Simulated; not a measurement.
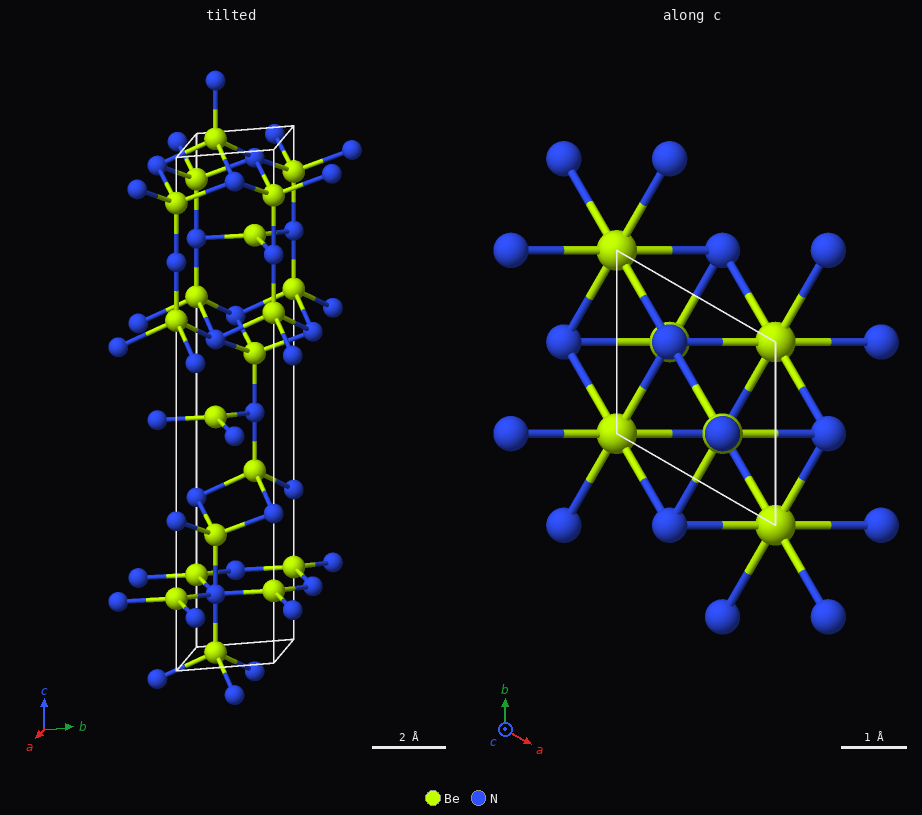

The image is a ball-and-stick drawing of a crystal, viewed slightly off an axis and along the c axis. One conventional unit cell is framed, with atoms on its boundary repeated. Some atoms of the next cells are drawn as well.

Be3N2, space group R3m (No. 160), a = 2.83 Å, b = 2.83 Å, c = 14.59 Å, α = 90.00°, β = 90.00°, γ = 120.00°.

Method: DFT, r2SCAN, plane waves, PAW; a cutoff energy of 500 eV, k-points about 0.32 Å⁻¹ apart, no spin polarisation.

> Classify it as metallic or gapped, with the value.

An insulator at this level, with a gap of 3.42 eV, indirect; the smallest direct gap is 4.50 eV.

> Estimate ε∞.

ε∞ averages 4.5.

The structure comes from a structure listed in the Materials Project. Earlier steps of the study may have refined or changed the cell and positions. An electronic-structure calculation with the program was run on it.

The run behind this (5 atoms in its input) took 97 s (wall time) on 4 threads of Arm Neoverse N1, with a peak memory of 1.3 GiB. The host was shared with other jobs. The program was a development build.
